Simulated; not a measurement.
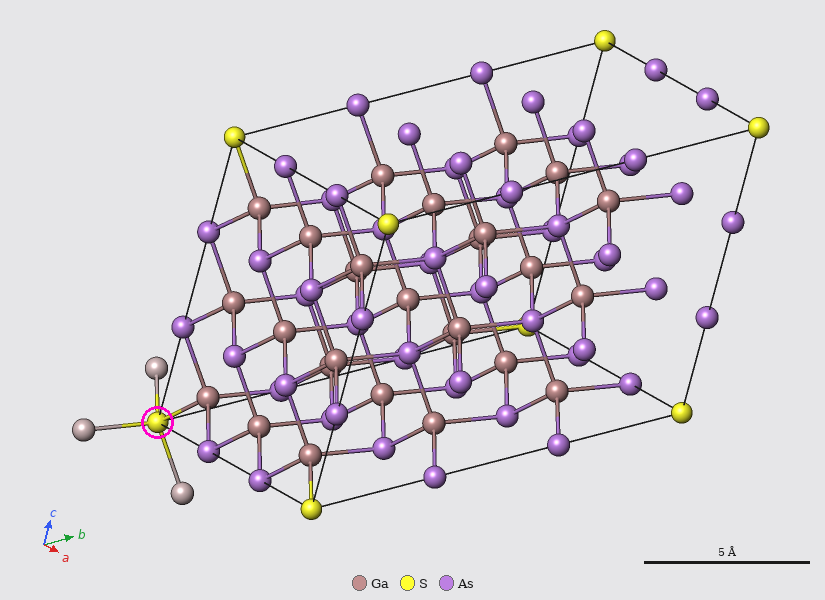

Shown here is a ball-and-stick view of the crystal, taken slightly off an axis. The edges of the simulation cell are marked. The neighbours of the ringed atom that lie outside the box are added in fainter colours.

Cell dimensions are a = 11.887 Å, b = 11.887 Å, c = 11.887 Å, α = 60.00°, β = 60.00°, γ = 60.00°.

The composition is Ga27As26S.

How many neighbours does As have, and of what kind?

Answer. Four Ga in a tetrahedral arrangement at about 2.4 Å.

Give the element and the coordination of the marked atom.

Answer. It is the only sulfur atom in the cell, bonded to four Ga in a tetrahedral arrangement at about 2.4 Å.

What extended units do the bonds make?

Answer. The bonds build a three-dimensional framework.

The structure comes from a structure listed in the Materials Project, repeated into a supercell with a point defect put in. The atoms were relaxed in a fixed cell with the program, DFT LDA, scalar-relativistic, plane waves, PAW.

Cost: the LDA relaxation behind this (54 atoms in its input) took 18 min (wall time) on 8 threads of Intel Xeon at 2.5 GHz (Skylake/Cascade Lake), with a peak memory of 15 GiB. The host was shared, and the program was a development build.
